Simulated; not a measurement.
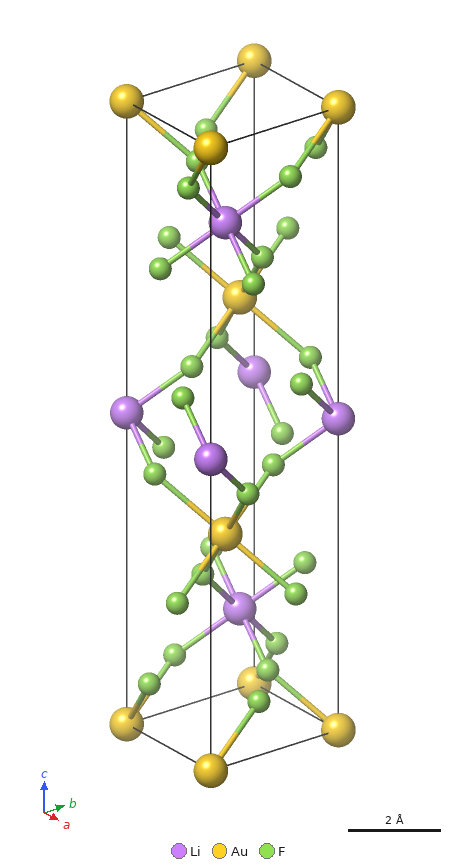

Ball-and-stick drawing of the structure, looking slightly off an axis. Atoms at the boundary of the conventional unit cell (the box) are drawn once for each face, edge or corner they touch.

The composition is LiAuF₆.

**What is Li bonded to?**

Six F in an octahedral arrangement at about 1.8 Å.

**What are the neighbours of Au?**

Six F in a distorted octahedral arrangement at about 2.0 Å.

**How do the bonded atoms link up through the crystal?**

With all bonds counted the structure is a three-dimensional framework. Leaving out the bonds to Li, what remains is separate AuF6 groups.

The structure was taken from a structure listed in the Materials Project. The cell was then strained or its atoms displaced on purpose. It was run through an electronic-structure code as a DFT input.

At this level of theory the cell isn't at rest (force components up to 1.9 eV/Å), so its distances can differ from those at equilibrium, the more so the softer the solid.

Cost: the PBE single point behind this (8 atoms in its input) needed 15 s of wall time on one thread of Intel Xeon at 2.7 GHz, with a peak memory of 0.44 GiB. The host was shared, and the program was a development build.
